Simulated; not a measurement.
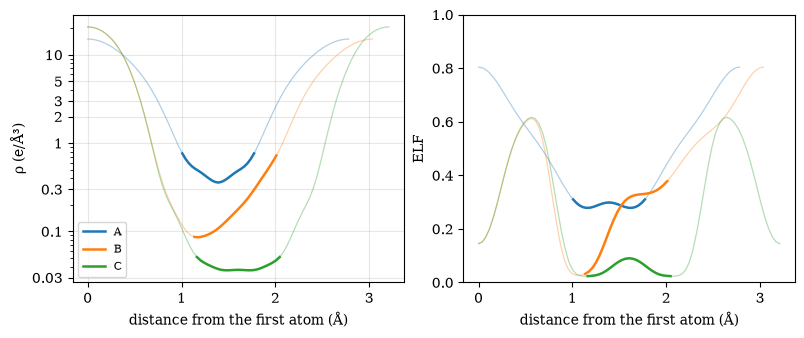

The picture shows: Na2Au. Valence charge density (pseudo) and ELF along straight lines between neighbouring atoms. Thin, pale parts lie inside the atomic spheres.

Space group I4/mcm.

Level of theory: DFT PBEsol, scalar-relativistic, plane waves, PAW.

In a PAW calculation such maps are meaningful between the atoms, not at the nuclei.

```yaml
crystal:
  lattice:
    - [7.28124, 0.00000, 0.00000]
    - [0.00000, 7.28124, 0.00000]
    - [0.00000, 0.00000, 5.56052]
  atoms:
    - { symbol: Na, position: [0.17220, 0.67220, 0.00000] }
    - { symbol: Na, position: [0.82780, 0.67220, 0.50000] }
    - { symbol: Na, position: [0.82780, 0.32780, 0.00000] }
    - { symbol: Na, position: [0.17220, 0.32780, 0.50000] }
    - { symbol: Na, position: [0.67220, 0.17220, 0.50000] }
    - { symbol: Na, position: [0.32780, 0.17220, 0.00000] }
    - { symbol: Na, position: [0.32780, 0.82780, 0.50000] }
    - { symbol: Na, position: [0.67220, 0.82780, 0.00000] }
    - { symbol: Au, position: [0.00000, 0.00000, 0.25000] }
    - { symbol: Au, position: [0.00000, 0.00000, 0.75000] }
    - { symbol: Au, position: [0.50000, 0.50000, 0.75000] }
    - { symbol: Au, position: [0.50000, 0.50000, 0.25000] }
```

Which curve belongs to which contact (Au–Au, Na–Au and Na–Na)? The first atom named is at distance zero.

Curve A: Au–Au (2.78 Å): ρ is about 0.36 e/Å³ halfway; the ELF is about 0.30 at the midpoint; no shared electron pair shows on this line. Curve B: Na–Au (3.03 Å): ρ at the midpoint is about 0.14 e/Å³, with its minimum of 0.09 e/Å³ about 1.2 Å from Na; the ELF is about 0.30 at the midpoint (no localised pair shows between them). Curve C: Na–Na (3.21 Å): the density is about 0.04 e/Å³ at the midpoint; the ELF is about 0.10 at the midpoint (no localised pair shows between them).

Time and hardware: a run of the PBEsol single point behind this (12 atoms in its input) took 2.1 min of wall time on one thread of Arm Neoverse N1, with a peak memory of 0.9 GiB. Launch command: `dft run input.yaml --threads 1 --pin off --max-ram 2560MiB --backend cpu --events-out ev --progress --plain --runs-dir out`. The host was shared, so the time is rough. The program was a development build.
